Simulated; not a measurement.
## Geometry relaxation, with input and output: ZnO (part 2 of 2)

ZnO (P6₃mc, 4 atoms in the cell); DFT PBE, scalar-relativistic, plane waves, PAW, no spin polarisation; cutoff 420 eV, 12×12×6 k-mesh, Gaussian smearing of 0.02 eV. The structure derives from a Materials Project entry.

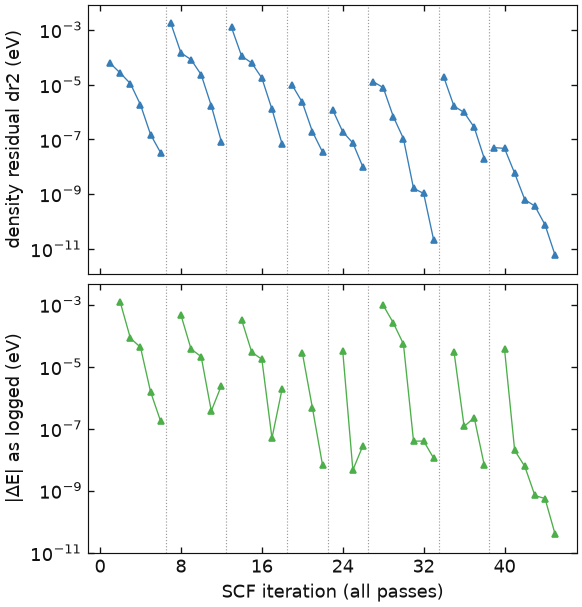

**Figure 1.** Convergence of the self-consistent field: density residual dr2 and size of the energy change against the SCF iteration. The dotted lines part the SCF passes of the relaxation: geometry steps, rejected trials and re-solves on a re-selected basis. The 8 passes take 4 to 7 iterations each, 45 in all.

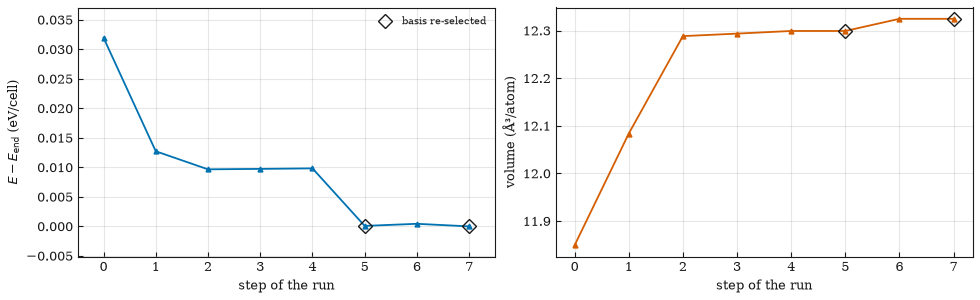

**Figure 2.** Progress of the relaxation, step by step (the first geometry is step 0 here and step 1 in the log).

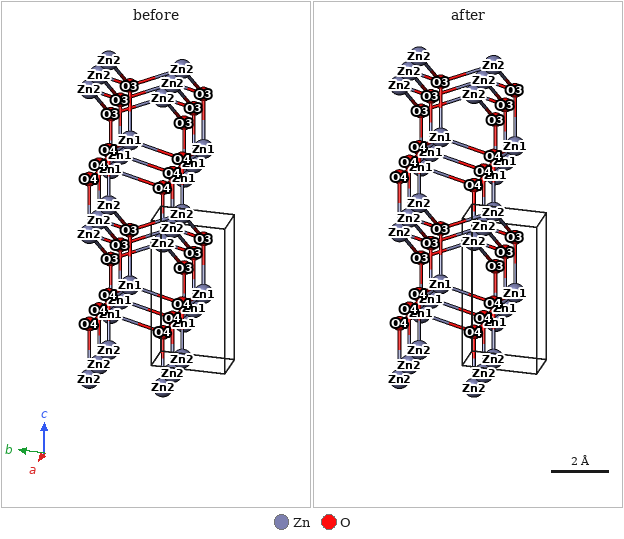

**Figure 3.** Before (left) and after (right) the relaxation, at one scale (ball-and-stick view of the cell of the calculation, repeated 3 × 2 × 2, seen at an oblique angle). The atoms keep their places relative to the cell (all moves are under 0.005 Å). Cell: a = b 3.237 → 3.279 Å (+1.3 %), c 5.222 → 5.293 Å (+1.4 %). Volume +4.0 %. Among the contacts that change: Zn1–O3 1.980 → 2.007 Å, Zn1–O4 1.973 → 1.999 Å. The space group stays P6_3mc (No. 186). The energy falls by 31.5 meV per cell of the calculation in 5 geometry steps. Largest force component: 0.0025 eV/Å at the start, 0.00032 eV/Å at the end. The pressure goes from 5.55 to 0.02 GPa. The energy change given includes the shifts at the re-selections in mid-walk, which come without any move. A last SCF at the same geometry on a re-selected plane-wave basis shifts the energy by −0.4 meV per cell of the calculation. (Atoms are counted from 1 in the order of the input.)

```
basis re-selected at this cell: Δ(F+E_penalty+E_count) = -4.394e-4 eV, ΔP = +0.006 GPa vs the last step (what re-selecting the basis moved, of the pressure what is left beyond the Pulay correction that the steps carried, after the strain that the cell walked since its last selection, with what the two solves' SCF thresholds leave and, on support functions, any second-order correction that the steps lacked; it is no measure of the basis error at this ecutwfc). This SCF's stress stands 2.21e-2 GPa from its target on what of the cell is left free (relax.cell.stress_tol is 5.00e-2 GPa) and its largest allowed force component is 3.20e-4 eV/Å (relax.f_tol is 5.00e-3 eV/Å): within both
SCF converged after 7 iterations
Free energy (F): -7773.693137 eV
Harris-Foulkes:  -7773.693137 eV  (|F-HF|=4.55e-12)
Internal energy: -7773.693137 eV  (E = F + TS)
E sigma→0 (E₀):  -7773.693137 eV
Fermi energy:    7.081713 eV
--- Per-component energies (eV) ---
  E_band       = 50.931275
  E_kinetic    = 610.042665
  E_local      = -4055.916822  (includes V_loc(G=0)·N_el)
  E_nonlocal   = 1335.254708
  E_hartree    = 1665.232510
  E_xc         = -419.302799
  E_vxc        = -288.965589  (∫ρ·V_xc dr)
  E_paw        = -3980.682595  (= ΣΔE_a)
  E_vpaw       = -879.952908  (= ΣTr[D̂ρ^β])
  E_aug_tail   = 0.004160  (compensation charges beyond the density's cutoff)
  E_ewald      = -2928.324964
  E_smearing   = -0.000000  (= −TS)
  E_closure    = -0.000000  (closes the sum)
  Σ components = -7773.693137   (vs F -7773.693137, Δ=0.00e0)
--- Forces (eV/Å), atoms counted from 1 ---
  atom   1  Zn     0.00000000     0.00000000     0.00032123
  atom   2  Zn    -0.00000000    -0.00000000     0.00032123
  atom   3  O      0.00000000    -0.00000000    -0.00031971
  atom   4  O     -0.00000000     0.00000000    -0.00031971
  max |Σ_I F_I| component: 3.04e-6 eV/Å
--- Stress (GPa, compression-positive) ---
        0.017577       0.000000       0.000000
        0.000000       0.017577      -0.000000
        0.000000      -0.000000       0.022078
  P = ⅓ Tr σ = 0.0191 GPa (0.191 kbar)
--- Band table (eV; the first three rows and the last of 76) ---
  k-point 0: bands = ["-11.0935", "-10.4243", "1.1639", "1.1639", "1.2034", "1.3425", "1.3456", "1.3456", "2.2383", "2.2383", "2.4304", "2.4304", "2.6972", "5.9592", "5.9592", "6.6301", "6.7094", "6.7094", "7.4536", "11.8239", "14.7862", "19.4659"]
  k-point 1: bands = ["-11.0509", "-10.4714", "1.1599", "1.1706", "1.1706", "1.2089", "1.3273", "1.3273", "2.2559", "2.2559", "2.4228", "2.4228", "3.0146", "6.0106", "6.0106", "6.0674", "6.6604", "6.6604", "8.0998", "11.5895", "14.9987", "19.4718"]
  k-point 2: bands = ["-10.9328", "-10.5984", "1.0399", "1.0642", "1.1926", "1.1926", "1.2823", "1.2823", "2.3005", "2.3005", "2.3976", "2.3976", "3.6957", "5.2801", "6.1500", "6.1500", "6.5256", "6.5256", "9.0867", "10.9621", "15.6185", "18.0256"]
  k-point 75: bands = ["-10.2932", "-10.2932", "1.1889", "1.1889", "1.3857", "1.3857", "1.8924", "1.8924", "2.2468", "2.2468", "2.7243", "2.7243", "3.0727", "3.0727", "4.1311", "4.1311", "5.5253", "5.5253", "14.5149", "14.5149", "14.6710", "14.6710"]
--- Relaxed structure (6 steps of the walk, 6 accepted, 2 SCFs on fresh bases) ---
  F+E_penalty+E_count = -7773.69313695 eV   max|allowed force component| = 3.205e-4 eV/Å   (the final SCF, on the basis selected at the relaxed cell)
  cell:  # Å, volume = 49.2990 Å³
    - [3.279390779405678, -2.924243820459923e-11, -1.5577392488024466e-33]
    - [-1.6396953896775144, 2.8400357239163885, 1.4627154999451856e-33]
    - [-2.5127364291019112e-33, 5.326535617485401e-34, 5.293233174185646]
  atoms:
    - { symbol: Zn, position: [0.6666666666666666, 0.33333333333333337, 0.5006044115552719] }
    - { symbol: Zn, position: [0.3333333333333333, 0.6666666666666667, 0.0006044115552718354] }
    - { symbol: O, position: [0.6666666666666666, 0.33333333333333337, 0.879705588444728] }
    - { symbol: O, position: [0.3333333333333333, 0.6666666666666667, 0.3797055884447281] }
```

Trajectory as extended XYZ (Å, eV, eV/Å), 8 frames, from step=1 to step=8:
```
4
Lattice="3.2374 0.0000 0.0000 -1.6187 2.8036 0.0000 0.0000 0.0000 5.2221" Properties=species:S:1:pos:R:3:forces:R:3 step=1 energy=-7773.66117 pressure_GPa=5.55
Zn    1.6187    0.9345    2.6141    0.0000   0.0000  -0.0025
Zn    0.0000    1.8691    0.0031    0.0000   0.0000  -0.0025
O     1.6187    0.9345    4.5939    0.0000   0.0000   0.0025
O     0.0000    1.8691    1.9829    0.0000   0.0000   0.0025
4
Lattice="3.2572 0.0000 0.0000 -1.6286 2.8209 0.0000 0.0000 0.0000 5.2605" Properties=species:S:1:pos:R:3:forces:R:3 step=2 energy=-7773.68041 pressure_GPa=2.54
Zn    1.6286    0.9403    2.6340    0.0000   0.0000  -0.0008
Zn    0.0000    1.8806    0.0038    0.0000   0.0000  -0.0008
O     1.6286    0.9403    4.6271    0.0000   0.0000   0.0009
O     0.0000    1.8806    1.9969    0.0000   0.0000   0.0009
4
Lattice="3.2754 0.0000 0.0000 -1.6377 2.8366 0.0000 0.0000 0.0000 5.2904" Properties=species:S:1:pos:R:3:forces:R:3 step=3 energy=-7773.68347 pressure_GPa=0.13
Zn    1.6377    0.9455    2.6491    0.0000   0.0000  -0.0032
Zn    0.0000    1.8911    0.0040    0.0000   0.0000  -0.0032
O     1.6377    0.9455    4.6532    0.0000   0.0000   0.0032
O     0.0000    1.8911    2.0080    0.0000   0.0000   0.0032
4
Lattice="3.2763 0.0000 0.0000 -1.6382 2.8374 0.0000 0.0000 0.0000 5.2897" Properties=species:S:1:pos:R:3:forces:R:3 step=4 energy=-7773.68340 pressure_GPa=0.08
Zn    1.6382    0.9458    2.6479    0.0000   0.0000   0.0040
Zn    0.0000    1.8916    0.0031    0.0000   0.0000   0.0040
O     1.6382    0.9458    4.6535    0.0000   0.0000  -0.0039
O     0.0000    1.8916    2.0087    0.0000   0.0000  -0.0039
4
Lattice="3.2772 0.0000 0.0000 -1.6386 2.8381 0.0000 0.0000 0.0000 5.2894" Properties=species:S:1:pos:R:3:forces:R:3 step=5 energy=-7773.68331 pressure_GPa=0.01
Zn    1.6386    0.9460    2.6478    0.0000   0.0000   0.0005
Zn    0.0000    1.8921    0.0031    0.0000   0.0000   0.0005
O     1.6386    0.9460    4.6531    0.0000   0.0000  -0.0005
O     0.0000    1.8921    2.0085    0.0000   0.0000  -0.0005
4
Lattice="3.2772 0.0000 0.0000 -1.6386 2.8381 0.0000 0.0000 0.0000 5.2894" Properties=species:S:1:pos:R:3:forces:R:3 step=6 energy=-7773.69305 pressure_GPa=0.29
Zn    1.6386    0.9460    2.6478    0.0000   0.0000   0.0006
Zn    0.0000    1.8921    0.0031    0.0000   0.0000   0.0006
O     1.6386    0.9460    4.6531    0.0000   0.0000  -0.0006
O     0.0000    1.8921    2.0085    0.0000   0.0000  -0.0006
4
Lattice="3.2794 0.0000 0.0000 -1.6397 2.8400 0.0000 0.0000 0.0000 5.2932" Properties=species:S:1:pos:R:3:forces:R:3 step=7 energy=-7773.69270 pressure_GPa=0.01
Zn    1.6397    0.9467    2.6498    0.0000   0.0000   0.0003
Zn    0.0000    1.8934    0.0032    0.0000   0.0000   0.0003
O     1.6397    0.9467    4.6565    0.0000   0.0000  -0.0003
O     0.0000    1.8934    2.0099    0.0000   0.0000  -0.0003
4
Lattice="3.2794 0.0000 0.0000 -1.6397 2.8400 0.0000 0.0000 0.0000 5.2932" Properties=species:S:1:pos:R:3:forces:R:3 step=8 energy=-7773.69314 pressure_GPa=0.02
Zn    1.6397    0.9467    2.6498    0.0000   0.0000   0.0003
Zn    0.0000    1.8934    0.0032    0.0000   0.0000   0.0003
O     1.6397    0.9467    4.6565    0.0000   0.0000  -0.0003
O     0.0000    1.8934    2.0099    0.0000   0.0000  -0.0003
```

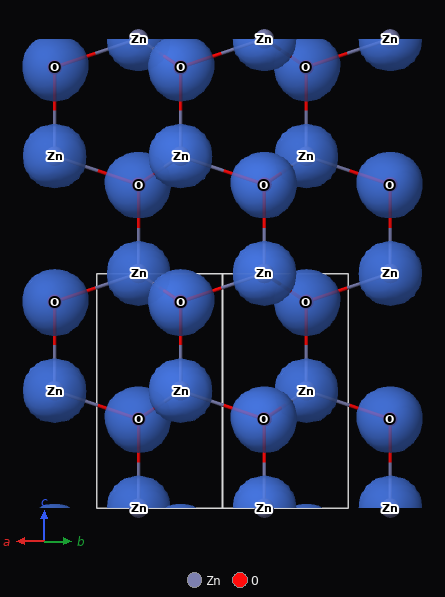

**Figure 4.** Isosurface of the valence pseudo-density at 1 e/Å³ (blue), seen along [110]. Sticks mark near contacts. The outline is the cell set on symmetry axes. At this value the density breaks into separate islands; it holds about 70 % of the electrons treated as valence. It is pinched off along the Zn–O (2.00 Å) contacts. On the grid the lowest density along these lines, outside the cores, is 0.56 e/Å³ (Zn–O, 2.00 Å). The plotted fields are those of the smooth pseudo-waves, so they aren't physical inside the PAW spheres.

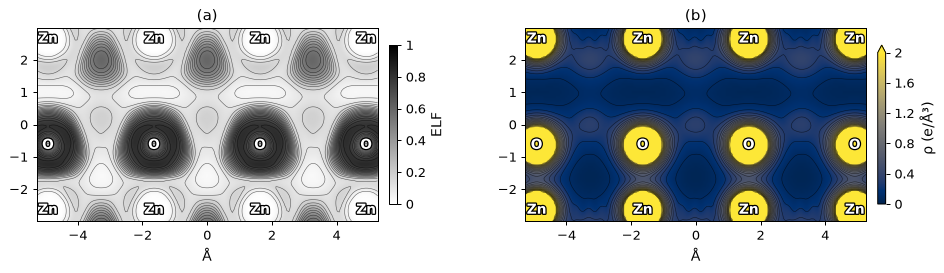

**Figure 5.** (a) electron localisation function; (b) valence charge density (pseudo) on the (010) plane of the conventional cell. The section cuts through Zn and O sites. Zn–O (2.01 Å): the density is about 0.58 e/Å³ at the midpoint; the ELF is about 0.25 at the midpoint. Away from the nuclei the density in this plane falls to 0.04 e/Å³ at its lowest.

The run was set up as follows.

The input:
```yaml
crystal:
  lattice:
    - [3.2373510235, 0.0, 0.0]
    - [-1.6186755117, 2.8036282273, 0.0]
    - [0.0, 0.0, 5.2220613]
  atoms:
    - { symbol: Zn, position: [0.66666667, 0.33333333, 0.5005917] }
    - { symbol: Zn, position: [0.33333333, 0.66666667, 0.0005917] }
    - { symbol: O, position: [0.66666667, 0.33333333, 0.8797183] }
    - { symbol: O, position: [0.33333333, 0.66666667, 0.3797183] }
basis:
  ecutwfc: 420
kpoints:
  mp_grid: { grid: [12, 12, 6] }
hamiltonian:
  xc: pbe
scf:
  occupations: { method: gaussian, width: 0.02 }
output:
  forces: true
  stress: true
  eigenvalues: true
  write_density: true
  write_potential: true
  elf: true
  volumetric_format: npy
relax:
  adjacent_minimum: "off"
  f_tol: 0.005
  max_steps: 80
  cell: { stress_tol: 0.05 }
```

Launch command:
```bash
dft run input.yaml --threads 4 --pin off --max-ram 10240MiB --backend cpu --events-out ev --progress --plain --runs-dir out
```

Key numbers:

| quantity | value |
| --- | --- |
| outcome | converged |
| space group (tolerance 0.01 Å) | P6₃mc (186) |
| electrons treated | 36 |
| free energy | −7773.6931 eV |
| Fermi energy | 7.082 eV |
| gap on the k-point mesh | 0.74 eV |
| pressure | 0.02 GPa |
| final volume | 49.30 Å³ |
| largest force (length of the vector) at the end | under 0.001 eV/Å |
| final cell | a = 3.279 Å, b = 3.279 Å, c = 5.293 Å, α = 90.00°, β = 90.00°, γ = 120.00° |
| hardware | 4 threads of Intel Xeon @ 2.50GHz (Skylake/Cascade Lake), 189 GiB of memory available, shared host |
| wall time | 43 s (CPU time 2.5 min) |
| peak memory | 0.48 GiB |
